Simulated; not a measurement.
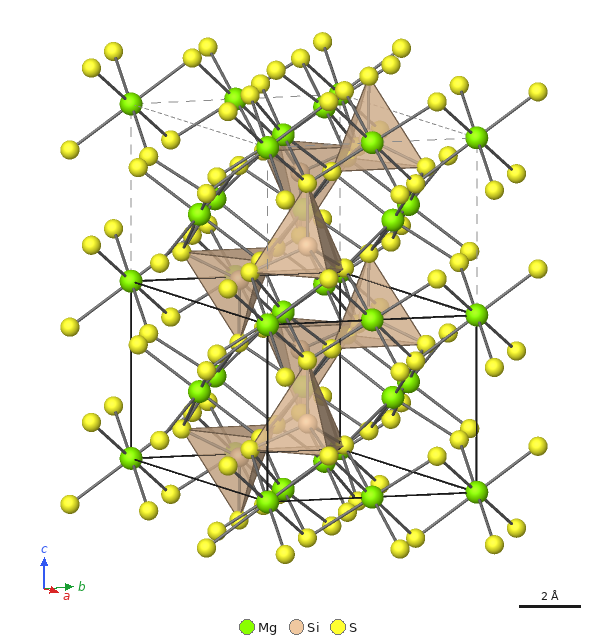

Polyhedral drawing of the structure, looking slightly off an axis. The solid box is one conventional unit cell, and 1×1×2 cells are shown. Some neighbours outside the box are added.

The composition is Mg2SiS4.

Give the coordination environment of Mg.

Answer. Six S in a distorted octahedral arrangement at about 2.6 Å.

What is the coordination of Si?

Answer. Four S in a distorted tetrahedral arrangement at about 2.1 Å.

What polyhedra appear, and what do they share?

Answer. The polyhedra are SiS4 tetrahedra; they share no atoms with one another.

The cell started as a structure listed in the Materials Project. Earlier steps of the study may have refined or changed the cell and positions. It went into a calculation with the program.

A run of the calculation behind this (28 atoms in its input) needed 2.3 min of wall time on one thread of Intel Xeon Platinum 8259CL (Skylake/Cascade Lake). The host was shared, and the program was a development build.
